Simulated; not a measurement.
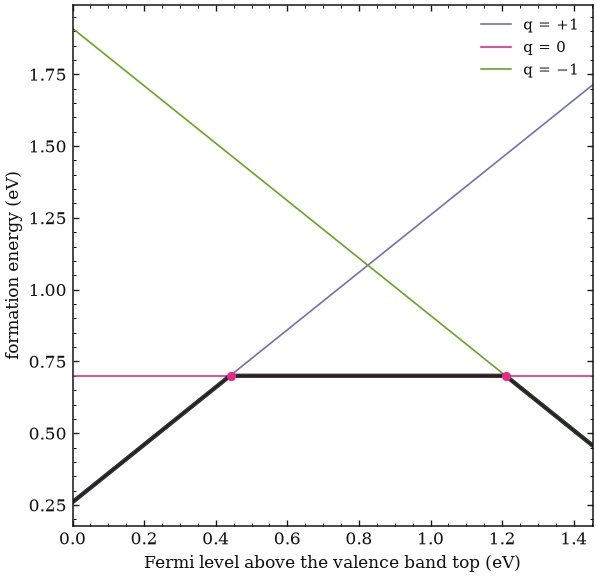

Plotted: formation energy of each charge state against the Fermi level for substitution (removed Ga, added Ti) in GaP. The thick line follows the lowest charge state; the axis spans the host's computed gap.

Cell as given: a = 3.846 Å, b = 3.846 Å, c = 3.846 Å, α = 60.00°, β = 60.00°, γ = 60.00°; 2 atoms.

Computed with an electronic-structure code: charge states of a point defect in a periodic supercell, each relaxed, energies over the elements' standard states with the Fermi level at the host's valence band top, point-charge and potential alignment terms added, no band filling term, levels over that top; plane waves with PAW datasets; energies extrapolated to zero smearing. Level: PBEsol, allowed.

- host atoms in supercell: 32
- wave cutoff: 420 eV
- k mesh: 2×2×2
- occupations: Gaussian
- smearing width: 0.01 eV
- k shift: (0.5, 0.5, 0.5) (mesh steps)
- start displacement: 0.06 Å
- defect kind: substitution
- removed element: Ga
- added element: Ti
- defect place: (0, 0, 0) (fraction of the host cell vector)
- host gap: 1.453 eV
- static dielectric xx yy zz: (12.63, 12.63, 12.63)

Where do the charge transition levels lie?

The stable charge changes at 0.44 eV (+1/0) and 1.21 eV (0/−1) above the valence band top.

Which charge is stable in p-type, intrinsic and n-type conditions?

Of the charges run, the lowest is +1 at the valence band top, 0 at mid-gap and −1 at the conduction band bottom, 1.45 eV higher.

What is the formation energy at mid-gap?

With the Fermi level at mid-gap the formation energy is 0.7 eV against the elements' standard states.

Limits of the calculation: a crossing between the sampled k points may be missed; charged cell in a neutralising background; coarse k mesh; narrow smearing for a metal; potential alignment in doubt; random start near the defect, other minima possible; small supercell; starting moments lost.

Wall time of the runs with 32 atoms in the input: PBEsol single point, 11 s; PBEsol relaxation (3 runs), 2.9 to 6.7 min each. They ran on 4 threads of Intel Xeon at 2.7 GHz. Launch command: `dft run input.yaml --threads 4 --pin off --max-ram 8192MiB --backend cpu --events-out ev --progress --plain --runs-dir out`. Each time covers all that its run computed. The machines were shared, and the program was a development build.
